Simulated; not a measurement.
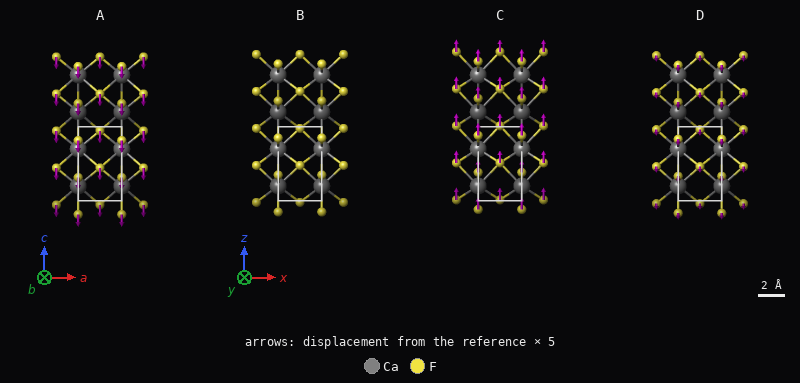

A crystal of CaF$_{2}$ (Pmc2_1): the whole F sublattice is shifted rigidly, along Cartesian [0 0 1], all else fixed. The picture is a ball-and-stick view of the cell of the calculation, repeated 1 × 1 × 2 with one cell outlined, seen along the b axis. Purple arrows: displacements from the reference.

Computed with an electronic-structure code, DFT r2SCAN, scalar-relativistic, plane waves, PAW. Set-up: plane-wave cutoff 500 eV; k-point mesh 8 × 6 × 4; occupations gaussian; smearing width 0.05 eV; no spin polarisation. Energies (free energies at the smearing named) are counted from the relaxed crystal.

> Rank the frames from lowest to highest energy.

Lowest first: B (the displacement 0.00 Å, 0.0 meV/cell), D (the displacement −0.10 Å, 52.6 meV/cell), A (the displacement −0.20 Å, 202.2 meV/cell), C (the displacement 0.20 Å, 253.7 meV/cell). Over the whole scan: of the computed points the lowest is at the displacement 0.00 Å, 0.0 meV/cell. The curvature at zero is about 11 eV/Å² per cell. The well is lopsided: at ±0.200 Å the energy is 1.3 times higher on the positive side. At the highest point the shortest interatomic distance is 2.08 Å, against 2.20 Å in the reference. The distortion keeps the space group Pmc2_1.

Timing: 10 of the runs behind this (r2SCAN single point; inputs of 6 atoms) took 21 to 30 s of wall time each (median 26 s), on one thread of Intel Xeon Platinum 8488C (Sapphire Rapids). Launch command: `dft run input.yaml --threads 1 --pin off --max-ram 2560MiB --backend cpu --events-out ev --progress --plain --runs-dir out`. The hosts were shared, so the times are rough. The program was a development build.
